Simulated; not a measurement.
**ScTe (P6_3/mmc): band structure in Python**

Does ScTe (P6_3/mmc) have a gap, and where are its band edges? Aim: a band structure, for ScTe (P6_3/mmc), run from a script.

The COD entry's cell or inner coordinates are ideal or old and differ from later refinements, so a difference from it is no clean test against experiment.

Computed with the Python package of the program. Level of theory: DFT r2SCAN, plane waves, PAW.

## Step 1: The structure

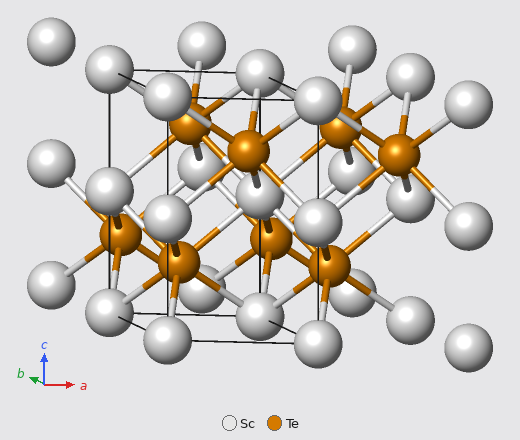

The structure that the script starts from, seen slightly off an axis (scandium white, tellurium orange). 2×2×1 cells are drawn. Atoms on cell faces are repeated.

The script reads POSCAR_scte:

```text
ScTe
1.0
   4.12200000    0.00000000    0.00000000
  -2.06100000    3.56975671    0.00000000
   0.00000000    0.00000000    6.73500000
Sc Te
2 2
Direct
   0.00000000    0.00000000    0.00000000
   0.00000000    0.00000000    0.50000000
   0.33333333    0.66666667    0.25000000
   0.66666667    0.33333333    0.75000000
```

## Step 2: Script

File bands_scte.py:

```python
import warnings

import dft
from ase.io import read
import matplotlib.pyplot as plt
import numpy as np

warnings.simplefilter("ignore", dft.DeckWarning)

atoms = read("POSCAR_scte", format="vasp")
cell = dft.Crystal.from_ase(atoms)

path = [
    ("G", (0.0, 0.0, 0.0)),
    ("M", (0.5, 0.0, 0.0)),
    ("K", (0.33333, 0.33333, 0.0)),
    ("G", (0.0, 0.0, 0.0)),
    ("A", (0.0, 0.0, 0.5)),
    ("L", (0.5, 0.0, 0.5)),
]
base = (
    cell.calculation()
    .functional(dft.Functional.R2SCAN)
    .basis(550)
    .kpoints(length=24)
    .occupations("fermi_dirac")
    .scf(tolerance=1e-07)
    .band_structure([point for _, point in path], intervals=8)
    .density()
)
session = base.session()
planned = session.plan(threads=1)
res = planned.execute()
r = res.report

for key in ("converged", "n_iterations", "n_electrons", "n_kpoints", "n_pw", "n_symmetry_ops", "free_energy_ev", "fermi_energy_ev"):
    print(f"{key:18s} {r[key]}")

rho = res.density()
total = sum(ch.density_e_per_ang3 for ch in rho.channels[:2]) if len(rho.channels) < 3 else rho.channels[0].density_e_per_ang3
print("grid", rho.dims, "electrons", round(float(total.mean() * rho.cell_volume_ang3), 4))
print(f"density range {total.min():.4f} to {total.max():.4f} e/A^3")
print(np.array2string(total[:: max(rho.dims[0] // 8, 1), :: max(rho.dims[1] // 8, 1), 0], precision=3, suppress_small=True))

bands = res.band_structure()
fermi = bands.fermi_energy_ev
reciprocal = 2 * np.pi * np.linalg.inv(res.lattice.cell_ang).T
steps = np.linalg.norm(np.diff(bands.kpoints_frac @ reciprocal, axis=0), axis=1)
distance = np.concatenate([[0], np.cumsum(steps)])
fig, ax = plt.subplots(figsize=(5, 4))
for channel, colour in zip(bands.channels, ("C0", "C3")):
    ax.plot(distance, channel.eigenvalues_ev - fermi, colour, lw=1)
ax.set_xticks(distance[::8], [label for label, _ in path])
ax.set(ylim=(-4, 4), ylabel="E - E_F (eV)", xlim=(0, distance[-1]))
ax.grid(axis="x")
fig.savefig("bands.png", dpi=100)
first = bands.channels[0].eigenvalues_ev - fermi
near = np.argsort(np.abs(first.mean(axis=0)))[:4]
for band in sorted(near):
    print(f"band {band + 1}: {first[:, band].min():.3f} to {first[:, band].max():.3f} eV")
```

## Step 3: The input behind the calls

The engine receives this input:

```yaml
crystal:
  lattice:
    - [4.122, 0.0, 0.0]
    - [-2.061, 3.56975671, 0.0]
    - [0.0, 0.0, 6.735]
  atoms:
    - { symbol: Sc, position: [0.0, 0.0, 0.0] }
    - { symbol: Sc, position: [0.0, 0.0, 0.5] }
    - { symbol: Te, position: [0.33333333, 0.66666667, 0.25] }
    - { symbol: Te, position: [0.66666667, 0.33333333, 0.75] }
basis:
  ecutwfc: 550.0
kpoints:
  mp_grid:
    grid: [7, 7, 4]
  band_path:
    path:
      - [0.0, 0.0, 0.0]
      - [0.5, 0.0, 0.0]
      - [0.33333, 0.33333, 0.0]
      - [0.0, 0.0, 0.0]
      - [0.0, 0.0, 0.5]
      - [0.5, 0.0, 0.5]
    npoints: 8
hamiltonian:
  xc: r2scan
scf:
  convergence:
    dr2_threshold: 1.0e-07
  occupations:
    method: fermi_dirac
output:
  write_density: true
```

## Step 4: Running it

Run with:

```console
> python bands_scte.py
```

Standard output:

```text
converged          True
n_iterations       7
n_electrons        54.0
n_kpoints          24
n_pw               2875
n_symmetry_ops     24
free_energy_ev     -18276.25903253739
fermi_energy_ev    12.33197155648427
grid (32, 32, 54) electrons 54.0
density range 0.0322 to 16.9847 e/A^3
[[7.336 4.378 0.278 0.092 0.092 0.092 0.278 4.378]
 [4.378 4.378 0.629 0.107 0.1   0.1   0.107 0.629]
 [0.278 0.629 0.278 0.107 0.108 0.115 0.108 0.107]
 [0.092 0.107 0.107 0.092 0.1   0.115 0.115 0.1  ]
 [0.092 0.1   0.108 0.1   0.092 0.1   0.108 0.1  ]
 [0.092 0.1   0.115 0.115 0.1   0.092 0.107 0.107]
 [0.278 0.107 0.108 0.115 0.108 0.107 0.278 0.629]
 [4.378 0.629 0.107 0.1   0.1   0.107 0.629 4.378]]
band 27: -1.419 to 0.466 eV
band 28: -0.394 to 0.936 eV
band 29: 0.008 to 1.461 eV
band 30: 0.118 to 1.461 eV
```

It took 23 s on 1 thread, shared host.

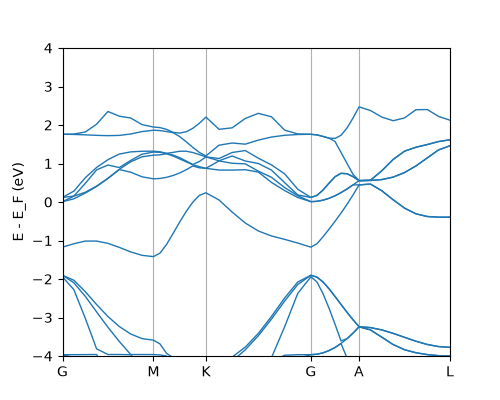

The script's own figure, bands.png.

Lines on the test bed's own set-up are left out of the output.

## Step 5: Size and end state of the run

The report of the run holds:

```csv
item,value
SCF cycles in all,7
k-points solved,24
plane waves,2875
bands,33
valence electrons,54
free energy (eV),-18276.25903
Fermi level (eV),12.332
"lowest empty less highest filled level on the mesh, by band count (eV)",-0.838
```

## Step 6: Band structure

The run's results hold a band table, bands.tsv.

From bands.tsv, the levels nearest the Fermi level at the path's corners, in eV from the Fermi level:

| point | band 24 | band 25 | band 26 | band 27 | band 28 | band 29 | band 30 | band 31 |
| --- | --- | --- | --- | --- | --- | --- | --- | --- |
| Γ | -1.94 | -1.90 | -1.90 | -1.17 | 0.01 | 0.01 | 0.12 | 0.12 |
| M | -4.57 | -3.96 | -3.59 | -1.42 | 0.60 | 1.22 | 1.30 | 1.32 |
| K | -4.52 | -4.52 | -4.23 | 0.24 | 0.87 | 0.87 | 1.17 | 1.17 |
| Γ | -1.94 | -1.90 | -1.90 | -1.17 | 0.01 | 0.01 | 0.12 | 0.12 |
| A | -3.24 | -3.24 | -3.24 | 0.44 | 0.44 | 0.55 | 0.55 | 0.55 |
| L | -4.00 | -3.77 | -3.77 | -0.39 | -0.39 | 1.46 | 1.46 | 1.62 |

## Step 7: Outcome

```
         quantity                                value
      free energy  -18276.2590 eV (-4569.0648 eV/atom)
bands on the path                cross the Fermi level
```

What this shows: Bands cross the Fermi level along the path, so it is a metal at this level. What to keep in mind:
- The computed bands are complete only to about 1.7 eV above the Fermi level.
- The mesh is modest for a metal, so energies can be off by several to tens of meV an atom and pressures by half a GPa or more; differences at equal mesh fare better.
- An absolute Fermi energy rests on an arbitrary zero of the periodic potential and has no direct meaning.
- Of the deposited cell: the entry's cell lengths or inner coordinates differ somewhat from later room-temperature determinations.
- Grid values close to the nuclei reflect the PAW or pseudopotential construction, not the all-electron fields.
- Gaps and levels are Kohn-Sham values on a finite set of k-points, without spin-orbit coupling.
